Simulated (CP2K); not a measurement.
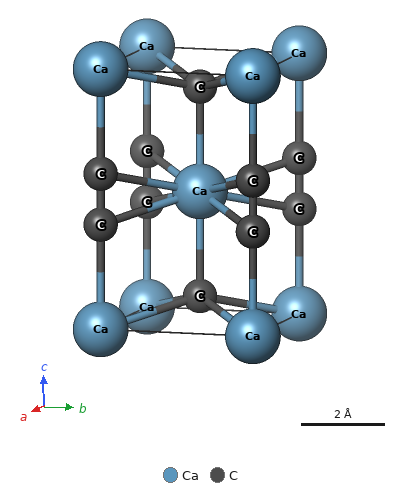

*The structure as given in the input (ball-and-stick view of the cell 2 times as large as that of the calculation, set on its symmetry axes, seen slightly off an axis).*

## Run report: CaC₂, single-point calculation

System: CaC₂ (I4/mmm, 3 atoms in the cell).
Method: with the settings of its input (CP2K 2026.2).

The structure derives from a Materials Project entry. Some settings of this run were made unusual or wrong on purpose. The geometry comes from this level: r2SCAN.

Input file:
```
&GLOBAL
 PROJECT run
 RUN_TYPE ENERGY_FORCE
 PRINT_LEVEL LOW
&END GLOBAL
&FORCE_EVAL
 METHOD QS
 STRESS_TENSOR ANALYTICAL
 &DFT
  BASIS_SET_FILE_NAME BASIS_MOLOPT
  POTENTIAL_FILE_NAME GTH_POTENTIALS
  &QS
   EXTRAPOLATION USE_GUESS
  &END QS
  &MGRID
   CUTOFF 500
   REL_CUTOFF 50
  &END MGRID
  &XC
   &XC_FUNCTIONAL PBE
   &END XC_FUNCTIONAL
  &END XC
  &KPOINTS
   SCHEME MONKHORST-PACK 1 1 1
   SYMMETRY F
   FULL_GRID F
  &END KPOINTS
  &SCF
   ADDED_MOS 9
   EPS_SCF 1e-6
   MAX_SCF 80
   &DIAGONALIZATION
   &END DIAGONALIZATION
   &MIXING
    METHOD BROYDEN_MIXING
    ALPHA 0.3
   &END MIXING
   &SMEAR
    METHOD FERMI_DIRAC
    ELECTRONIC_TEMPERATURE [K] 232
   &END SMEAR
   &PRINT
    &ITERATION_INFO
    &END ITERATION_INFO
   &END PRINT
  &END SCF
  &PRINT
   &BAND_STRUCTURE
    FILE_NAME bands.bs
    ADDED_MOS 6
    &KPOINT_SET
     UNITS B_VECTOR
     SPECIAL_POINT 0.00000000 0.00000000 0.00000000
     NPOINTS 0
    &END KPOINT_SET
    &KPOINT_SET
     UNITS B_VECTOR
     SPECIAL_POINT 0.00000000 0.00000000 0.50000000
     NPOINTS 0
    &END KPOINT_SET
    &KPOINT_SET
     UNITS B_VECTOR
     SPECIAL_POINT 0.25000000 0.25000000 0.25000000
     NPOINTS 0
    &END KPOINT_SET
    &KPOINT_SET
     UNITS B_VECTOR
     SPECIAL_POINT 0.00000000 0.50000000 0.00000000
     NPOINTS 0
    &END KPOINT_SET
    &KPOINT_SET
     UNITS B_VECTOR
     SPECIAL_POINT 0.50000000 0.50000000 -0.50000000
     NPOINTS 0
    &END KPOINT_SET
    &KPOINT_SET
     UNITS B_VECTOR
     SPECIAL_POINT 0.34145104 0.65854896 -0.34145104
     NPOINTS 0
    &END KPOINT_SET
    &KPOINT_SET
     UNITS B_VECTOR
     SPECIAL_POINT -0.34145104 0.34145104 0.34145104
     NPOINTS 0
    &END KPOINT_SET
    &KPOINT_SET
     UNITS B_VECTOR
     SPECIAL_POINT -0.18290208 0.18290208 0.50000000
     NPOINTS 0
    &END KPOINT_SET
    &KPOINT_SET
     UNITS B_VECTOR
     SPECIAL_POINT 0.50000000 0.50000000 -0.18290208
     NPOINTS 0
    &END KPOINT_SET
    &KPOINT_SET
     UNITS B_VECTOR
     SPECIAL_POINT 0.42708300 0.42708300 -0.42708300
     NPOINTS 0
    &END KPOINT_SET
   &END BAND_STRUCTURE
  &END PRINT
 &END DFT
 &SUBSYS
  &CELL
   A 4.20619613 0.00000000 0.00000000
   B 0.65194188 4.15536493 0.00000000
   C -2.42906901 -2.07768246 2.73403461
  &END CELL
  &COORD
   SCALED
   Ca -0.00000000 -0.00000000 0.00000000
   C 0.59791178 0.59791178 -0.00000000
   C 0.40208822 0.40208822 -0.00000000
  &END COORD
  &KIND Ca
   BASIS_SET SZV-MOLOPT-SR-GTH
   POTENTIAL GTH-PBE
  &END KIND
  &KIND C
   BASIS_SET SZV-MOLOPT-SR-GTH
   POTENTIAL GTH-PBE
  &END KIND
 &END SUBSYS
 &PRINT
  &STRESS_TENSOR
  &END STRESS_TENSOR
  &FORCES
  &END FORCES
 &END PRINT
&END FORCE_EVAL
```

Command:
```bash
cp2k.psmp -i run.inp
```

The program's output:
```
v68wzn

 CP2K| version string:                                       CP2K version 2026.2
 CP2K|            -lib tblite libvori libbqb
 CP2K| Input file name                                                   run.inp

 GLOBAL| Force Environment number                                              1
 GLOBAL| Cholesky decomposition library                                ScaLAPACK
 GLOBAL| Direct generalized diagonalization requested                          F
 GLOBAL| Matrix multiplication library                                 ScaLAPACK

 GENERATE|  Preliminary Number of Bonds generated:                             0
 GENERATE|  Achieved consistency in connectivity generation.

 *******************************************************************************
 *******************************************************************************
 **                                                                           **
 **     #####                         ##              ##                      **
 **    ##   ##            ##          ##              ##                      **
 **   ##     ##                       ##            ######                    **
 **   ##     ##  ##   ##  ##   #####  ##  ##   ####   ##    #####    #####    **
 **   ##     ##  ##   ##  ##  ##      ## ##   ##      ##   ##   ##  ##   ##   **
 **   ##  ## ##  ##   ##  ##  ##      ####     ###    ##   ######   ######    **
 **    ##  ###   ##   ##  ##  ##      ## ##      ##   ##   ##       ##        **
 **     #######   #####   ##   #####  ##  ##  ####    ##    #####   ##        **
 **           ##                                                    ##        **
 **                                                                           **
 **                                                ... make the atoms dance   **
 **                                                                           **
 **                      J. Chem. Phys. 152, 194103 (2020)                    **
 **                                                                           **
 *******************************************************************************

 *** available. The full set of unoccupied MOs will be used. Use           ***
 *** 'ADDED_MOS -1' to always use all available MOs and to get rid of this ***
 *** warning.                                                              ***

 TOTAL NUMBERS AND MAXIMUM NUMBERS

  Total number of            - Atomic kinds:                                   2
                             - Atoms:                                          3
                             - Shell sets:                                     3
                             - Shells:                                         7
                             - Primitive Cartesian functions:                 16
                             - Cartesian basis functions:                     13
                             - Spherical basis functions:                     13

  Maximum angular momentum of- Orbital basis functions:                        1
                             - Local part of the GTH pseudopotential:          2
                             - Non-local part of the GTH pseudopotential:      3

 SCF PARAMETERS         Density guess:                                    ATOMIC
                        --------------------------------------------------------
                        max_scf:                                              80
                        max_scf_history:                                       0
                        max_diis:                                              4
                        --------------------------------------------------------
                        eps_scf:                                        1.00E-06
                        eps_scf_history:                                0.00E+00
                        eps_diis:                                       1.00E-01
                        eps_eigval:                                     1.00E-05
                        --------------------------------------------------------
                        level_shift [a.u.]:                             0.000000
                        added MOs                                         4    0
                        --------------------------------------------------------
                        Mixing method:                            BROYDEN_MIXING
                                                charge density mixing in g-space
                        --------------------------------------------------------
                        Smear method:                                FERMI_DIRAC
                        Electronic temperature [K]:                        232.0
                        Electronic temperature [a.u.]:                  7.35E-04
                        Accuracy threshold:                             1.00E-10
                        --------------------------------------------------------
                        No outer SCF

 Extrapolation method: initial_guess

 Number of electrons:                                                         18
 Number of occupied orbitals:                                                  9
 Number of molecular orbitals:                                                13

 Number of orbital functions:                                                 13
 Number of independent orbital functions:                                     13

 SCF WAVEFUNCTION OPTIMIZATION

  ------------------------------------------------------------------------------
     1 NoMix/Diag. 0.30E+00    0.2     2.05359189       -47.8066278980 -4.78E+01
     2 Broy./Diag. 0.30E+00    0.3     0.02061612       -47.3555139918  4.51E-01
     3 Broy./Diag. 0.30E+00    0.3     0.04324276       -47.7467627463 -3.91E-01
     4 Broy./Diag. 0.30E+00    0.3     0.00511782       -47.8200867360 -7.33E-02
     5 Broy./Diag. 0.30E+00    0.3     0.00210811       -47.8063366779  1.38E-02
     6 Broy./Diag. 0.30E+00    0.3     0.00007522       -47.8012705505  5.07E-03
     7 Broy./Diag. 0.30E+00    0.3     0.00005675       -47.8000899381  1.18E-03
     8 Broy./Diag. 0.30E+00    0.3     0.00000237       -47.8001434732 -5.35E-05
     9 Broy./Diag. 0.30E+00    0.3     0.00000183       -47.8001042508  3.92E-05
    10 Broy./Diag. 0.30E+00    0.3     0.00000039       -47.8001070697 -2.82E-06

  *** SCF run converged in    10 steps ***

  Electronic density on regular grids:        -17.9999999928        0.0000000072
  Core density on regular grids:               17.9999999988       -0.0000000012
  Total charge density on r-space grids:        0.0000000060
  Total charge density g-space grids:           0.0000000060

  Overlap energy of the core charge distribution:               0.00000522397822
  Self energy of the core charge distribution:                -99.00201374426841
  Core Hamiltonian energy:                                     26.33880479554812
  Hartree energy:                                              33.65849319152419
  Exchange-correlation energy:                                 -8.79539653647506
  Electronic entropic energy:                                  -0.00000000000000
  Fermi energy:                                                 0.48394509643684

  Total energy:                                               -47.80010706969293
  Total energy (extrapolated to T->0):                        -47.80010706969293

 KPOINTS| Band Structure Calculation
 KPOINTS| Number of k-point sets                                              10
 KPOINTS| Number of added MOs/bands                                            6
 KPOINTS| Number of k-points in set    1                                       1
 KPOINTS| In units of b-vector [2pi/Bohr]
 KPOINTS| Special point     1 not specifi     0.000000     0.000000     0.000000
 KPOINTS| Time for k-point line                                            0.001
 KPOINTS| Number of k-points in set    2                                       1
 KPOINTS| In units of b-vector [2pi/Bohr]
 KPOINTS| Special point     1 not specifi     0.000000     0.000000     0.500000
 KPOINTS| Time for k-point line                                            0.001
 KPOINTS| Number of k-points in set    3                                       1
 KPOINTS| In units of b-vector [2pi/Bohr]
 KPOINTS| Special point     1 not specifi     0.250000     0.250000     0.250000
 KPOINTS| Time for k-point line                                            0.001
 KPOINTS| Number of k-points in set    4                                       1
 KPOINTS| In units of b-vector [2pi/Bohr]
 KPOINTS| Special point     1 not specifi     0.000000     0.500000     0.000000
 KPOINTS| Time for k-point line                                            0.001
 KPOINTS| Number of k-points in set    5                                       1
 KPOINTS| In units of b-vector [2pi/Bohr]
 KPOINTS| Special point     1 not specifi     0.500000     0.500000    -0.500000
 KPOINTS| Time for k-point line                                            0.001
 KPOINTS| Number of k-points in set    6                                       1
 KPOINTS| In units of b-vector [2pi/Bohr]
 KPOINTS| Special point     1 not specifi     0.341451     0.658549    -0.341451
 KPOINTS| Time for k-point line                                            0.001
 KPOINTS| Number of k-points in set    7                                       1
 KPOINTS| In units of b-vector [2pi/Bohr]
 KPOINTS| Special point     1 not specifi    -0.341451     0.341451     0.341451
 KPOINTS| Time for k-point line                                            0.001
 KPOINTS| Number of k-points in set    8                                       1
 KPOINTS| In units of b-vector [2pi/Bohr]
 KPOINTS| Special point     1 not specifi    -0.182902     0.182902     0.500000
 KPOINTS| Time for k-point line                                            0.001
 KPOINTS| Number of k-points in set    9                                       1
 KPOINTS| In units of b-vector [2pi/Bohr]
 KPOINTS| Special point     1 not specifi     0.500000     0.500000    -0.182902
 KPOINTS| Time for k-point line                                            0.001
 KPOINTS| Number of k-points in set   10                                       1
 KPOINTS| In units of b-vector [2pi/Bohr]
 KPOINTS| Special point     1 not specifi     0.427083     0.427083    -0.427083
 KPOINTS| Time for k-point line                                            0.001

 ENERGY| Total FORCE_EVAL ( QS ) energy [hartree]            -47.800108663973219

 FORCES| Atomic forces [hartree/bohr]
 FORCES|   Atom     x               y               z               |f|
 FORCES|      1  1.34051815E-06  1.14660020E-06  6.43801142E-15   1.76399573E-06
 FORCES|      2 -1.55700147E-01 -1.33176729E-01  2.81548470E-10   2.04886742E-01
 FORCES|      3  1.55698822E-01  1.33175596E-01 -2.81646835E-10   2.04884999E-01
 FORCES| Sum     1.58545074E-08  1.35610151E-08 -9.19264019E-14
 FORCES| Total atomic force                                       2.08630423E-08

 STRESS| Analytical stress tensor [bar]
 STRESS|                        x                   y                   z
 STRESS|      x        1.52612047681E+05  -1.09607637212E+05  -9.31349682880E-03
 STRESS|      y       -1.09607637212E+05   1.87005082944E+05  -9.03764720384E-03
 STRESS|      z       -9.31349682880E-03  -9.03764720384E-03   2.80756014680E+05
 STRESS| 1/3 Trace                                             2.06791048435E+05
 STRESS| Determinant                                           4.63960390068E+15

 STRESS| Eigenvectors and eigenvalues of the analytical stress tensor [bar]
 STRESS|                        1                   2                   3
 STRESS| Eigenvalues   5.88601342556E+04   2.80756014679E+05   2.80756996369E+05
 STRESS|      x           0.759932757191     -0.000539157019     -0.650001472197
 STRESS|      y           0.650001695804      0.000630251755      0.759932495840
 STRESS|      z           0.000000058370      0.999999656046     -0.000829401930
```

What the run reported:

```tsv
quantity	value
outcome	converged
space group (tolerance 0.01 Å)	I4/mmm (139)
electrons treated	18
free energy	−1300.7072 eV
band gap	2.46 eV
pressure	20.68 GPa
largest force (length of the vector)	10.536 eV/Å
hardware	2 threads of Arm Neoverse V2, 24 GiB of memory available, shared host
wall time	3.8 s (CPU time 7.1 s)
peak memory	0.26 GiB
```

Some settings of this run were drawn to be unusual or wrong. It converged; results that depend on the unusual settings are not reference values.
